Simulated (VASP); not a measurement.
# Energy of Ta$_{2}$C along an even scaling of the cell

System: Ta$_{2}$C (P-3m1, 3 atoms in the cell).
Method: Kohn-Sham DFT of a periodic cell, PBE, VASP PAW PBE potentials, recommended, no spin polarisation (VASP 6.6.1).

The 7 runs differ only in the geometry, by an even scaling of the cell at fixed fractional positions. The structure derives from an entry of the Crystallography Open Database.

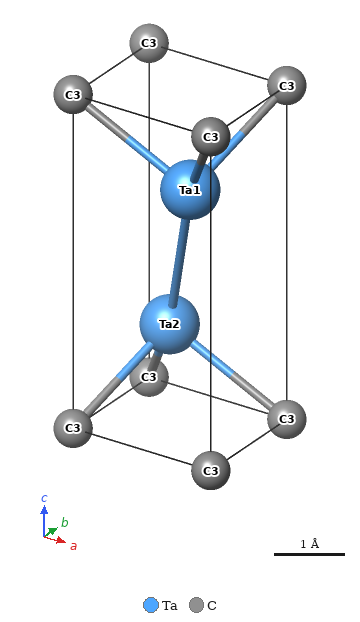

Figure 1. The structure of run 4 (ball-and-stick view of the cell of the calculation, seen slightly off an axis; atoms are numbered from 1 in the order of the input).

**INCAR of run 4**
```
  ALGO = Normal
  EDIFF = 1E-7
  ENCUT = 520
  GGA = PE
  ISIF = 2
  ISMEAR = -1
  LASPH = T
  LCHARG = F
  LREAL = F
  LWAVE = F
  NBANDS = 20
  NELM = 100
  PREC = Accurate
  SIGMA = 0.05
```

**KPOINTS of run 4**
```
k-points
0
Gamma
  10 10 6
```

**POSCAR of run 4**
```
Ta2C
1.0
    3.1059000000      0.0000000000      0.0000000000
   -1.5529500000      2.6897883016      0.0000000000
    0.0000000000      0.0000000000      4.9464000000
Ta C
2 1
Direct
    0.6666666667      0.3333333333      0.7479900000
    0.3333333333      0.6666666667      0.2520100000
    0.0000000000      0.0000000000      0.0000000000
```

Command:
```bash
cat potpaw_PBE.64/Ta_pv/POTCAR potpaw_PBE.64/C/POTCAR > POTCAR
mpirun -np 1 vasp_std > vasp.out
```

Run 5 has the same physical settings and fractional positions; its lattice vectors (Å) are:
```
   3.126469    0.000000    0.000000
  -1.563235    2.707602    0.000000
   0.000000    0.000000    4.979159
```

**Results, with one run withheld**

| run | volume per atom (Å³) | free energy per atom, from the lowest run given (meV) | pressure (GPa) |
| --- | --- | --- | --- |
| 1 | 12.948 | 73.55 | 25.02 |
| 2 | 13.223 | 37.06 | 17.45 |
| 3 | 13.499 | 12.94 | 10.61 |
| 4 | 13.774 | 0.00 | 4.44 |
| 5 | 14.050 | ? | ? |
| 6 | 14.325 | 3.39 | −6.16 |
| 7 | 14.601 | 17.86 | −10.70 |

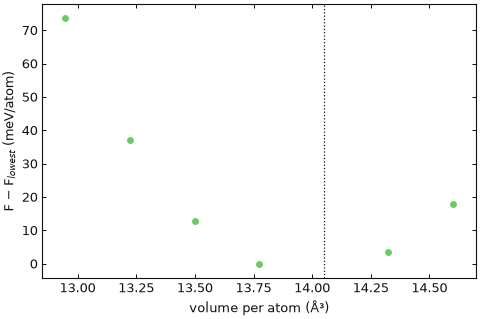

Figure 2. Free energy per atom of the runs given; the dotted line marks run 5.

Estimate the energy of run 5 from the others.

A cubic polynomial in V^(−2/3) (the Birch–Murnaghan form), fitted to the 6 runs given, misses them by at most 0.02 meV per atom. With x = V^(−2/3) − 0.17459 Å⁻², it reads F = 2.1566 + 4348 x + 9.1247e+05 x² + 6.5032e+05 x³ (meV per atom). At run 5 it gives −2.84 meV per atom, and the run itself gives −2.85. The slope of the fit gives a pressure −dF/dV of −1.08 GPa there, and the run prints −1.13 GPa. The fit has its minimum at 13.994 Å³ per atom, where V d²F/dV² gives 274 GPa. Cell shape and fractional positions are held, so this is the stiffness under even scaling; the relaxed bulk modulus wasn't computed.

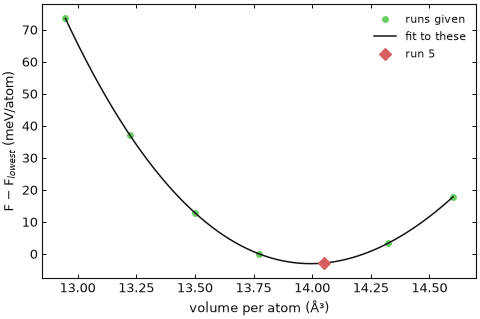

Figure 3. The fit and the withheld run.

**OSZICAR and lines of OUTCAR (run 5)**
```
N       E                     dE             d eps       ncg     rms          rms(c)
DAV:   1     0.200642678707E+03    0.20064E+03   -0.14819E+04  2880   0.136E+03
DAV:   2    -0.304087461075E+02   -0.23105E+03   -0.22569E+03  3228   0.379E+02
DAV:   3    -0.386887415065E+02   -0.82800E+01   -0.81804E+01  3724   0.642E+01
DAV:   4    -0.387892847943E+02   -0.10054E+00   -0.99886E-01  3584   0.683E+00
DAV:   5    -0.387901614067E+02   -0.87661E-03   -0.87599E-03  3584   0.592E-01    0.269E+01
DAV:   6    -0.349013682183E+02    0.38888E+01   -0.19224E+01  3624   0.245E+01    0.112E+01
DAV:   7    -0.347144978800E+02    0.18687E+00   -0.14391E+00  3192   0.739E+00    0.562E+00
DAV:   8    -0.346764360194E+02    0.38062E-01   -0.20297E-01  3472   0.303E+00    0.569E-01
DAV:   9    -0.346717723849E+02    0.46636E-02   -0.28180E-02  3452   0.972E-01    0.208E-01
DAV:  10    -0.346715950907E+02    0.17729E-03   -0.42635E-03  3652   0.495E-01    0.634E-02
DAV:  11    -0.346715105183E+02    0.84572E-04   -0.51883E-04  3360   0.141E-01    0.299E-02
DAV:  12    -0.346715108955E+02   -0.37717E-06   -0.34491E-05  3300   0.433E-02    0.701E-03
DAV:  13    -0.346715102902E+02    0.60529E-06   -0.46862E-06  3484   0.141E-02    0.445E-03
DAV:  14    -0.346715099567E+02    0.33355E-06   -0.10316E-06  3500   0.676E-03    0.510E-04
DAV:  15    -0.346715099568E+02   -0.14279E-09   -0.39876E-08  1800   0.140E-03
   1 F= -.34671510E+02 E0= -.34667837E+02  d E =-.734609E-02
[... from OUTCAR:]
  free energy    TOTEN  =       -34.67150996 eV
  energy without entropy =      -34.66416387  energy(sigma->0) =      -34.66783691
 E-fermi :   6.4288     XC(G=0): -12.6650     alpha+bet :-13.7437
  free  energy   TOTEN  =       -34.6715099568 eV
  energy  without entropy=      -34.6641638682  energy(sigma->0) =      -34.66783691
```

Notes: Spin–orbit coupling is left out, which matters for Ta.

Wall times with 3 atoms in the input: PBE equation of state (6 runs), 34 to 39 s each; PBE single point, 41 s. They ran on one MPI rank of Intel Xeon Platinum 8488C (Sapphire Rapids). This isn't a like-for-like benchmark. The hosts were shared, so the times are rough.
